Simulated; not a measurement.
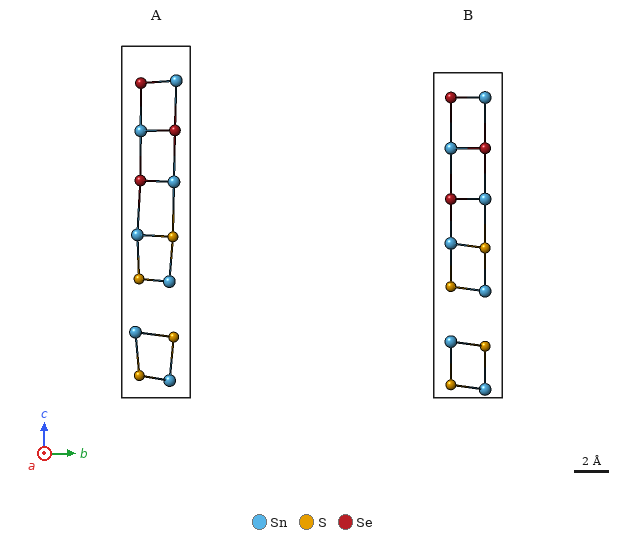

Two geometries of an interface cell of composition Sn7Se3S4, drawn at one scale. One is the start of a relaxation, the other its converged end. A ball-and-stick model of the cell of the calculation, seen along the a axis.

Method: DFT PBE, scalar-relativistic, plane waves, PAW. Settings: plane-wave cutoff 420 eV; k-point mesh 9 × 9 × 2; occupations gaussian; smearing width 0.05 eV; no spin polarisation; cell relaxed at fixed a, b, gamma, alpha, beta; force threshold 0.02 eV/Å; at most 70 steps.

Which geometry has the lower energy?

Structure A is the relaxed one. Case: film shifted by (0.5, 0.5) in the plane. After 9 accepted moves (10 points after the start) the energy has fallen by 2.332 eV per cell of the calculation. The largest force component goes from 2.9 to 0.0073 eV/Å. Pressure: 6.79 GPa at the start and 1.86 GPa at the end. The SCF was repeated once at an unchanged geometry on a basis and grid sized afresh for the cell, which shifted the energy by 5.6 meV per cell of the calculation at most. The largest move relative to the cell is that of a Se atom, 0.62 Å along [0 1 −1]. Largest moves by element: Se 0.62 Å, Sn 0.54 Å, S 0.49 Å. The drawn cell changes as follows: a unchanged at 4.118 Å, b unchanged at 4.119 Å, c 19.543 → 21.142 Å (+8.2 %); the volume changes by +8.2 %. Near-neighbour distances that change, for instance: Se–Sn 2.858 → 4.029 Å, S–Se 3.056 → 4.108 Å, S–Se 3.053 → 4.087 Å, S–Sn 3.056 → 4.060 Å. Near contacts open, among them: Se–Sn (2.86 → 4.03 Å). Bond angles that change, for instance: S–Sn–S 89.5° → 96.7°, Sn–S–Sn 89.5° → 96.7°, S–Sn–S 89.5° → 96.3°.

The PBE cell relaxation behind this (14 atoms in its input) took 12 min of wall time on 4 threads of Intel Xeon Platinum 8375C (Ice Lake), with a peak memory of 2.5 GiB. Launch command: `dft run input.yaml --threads 4 --pin off --max-ram 10240MiB --backend cpu --events-out ev --progress --plain --runs-dir out`. The host was shared, so the time is rough. The program was a development build.
